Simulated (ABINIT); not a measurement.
## Geometry relaxation of Sn (part 4 of 4)

The same run, continued: Sn (I4₁/amd, 2 atoms in the cell); Kohn-Sham DFT of a periodic cell, PBE with D2, JTH PAW PBE v2.0, no spin polarisation (ABINIT 10.8.3); cutoff 598.65 eV, 7×7×7 k-mesh, fermi-dirac of 0.05 eV. The structure derives from a Materials Project entry.

Geometry of the input (Å; fractional positions):
```
-2.9401  2.9401  1.5993
2.9401  -2.9401  1.5993
2.9401  2.9401  -1.5993
Sn 0.0000  0.0000  0.0000
Sn 0.7500  0.2500  0.5000
```

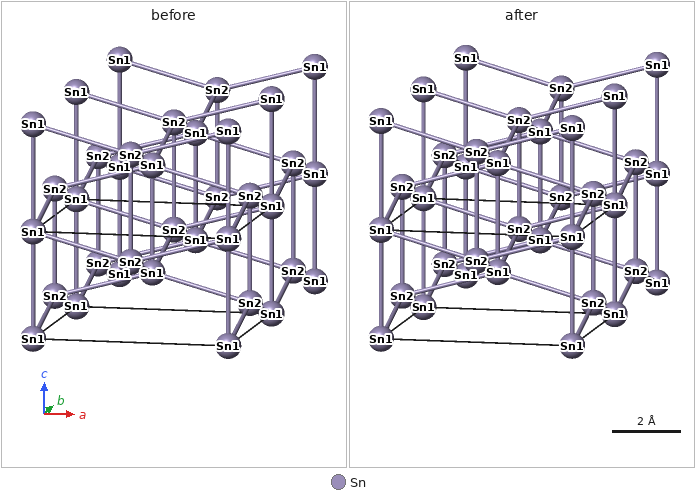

*Before (left) and after (right) the relaxation, at one scale (ball-and-stick view of the cell 2 times as large as that of the calculation, set on its symmetry axes, repeated 1 × 2 × 2, seen slightly off an axis).*

After 7 geometry steps the energy has fallen by 9.2 meV per atom. All forces vanish by symmetry, so only the cell relaxes. The atoms keep their places relative to the cell (all moves are under 0.005 Å). The volume changes by −2.7 %, with a = b 5.880 → 5.758 Å (−2.1 %), c 3.199 → 3.247 Å (+1.5 %). Among the contacts that change: Sn1–Sn2 3.047 → 2.991 Å, Sn1–Sn1 3.199 → 3.247 Å. The space group stays I4_1/amd (No. 141). (Atoms are counted from 1 in the order of the input.)

Timing: the PBE+D2 cell relaxation behind this (2 atoms in its input) took 6.7 min on one thread of Arm Neoverse V1. The command was `abinit run.abi > log 2>&1`. The host was shared with other jobs, which can slow a run.
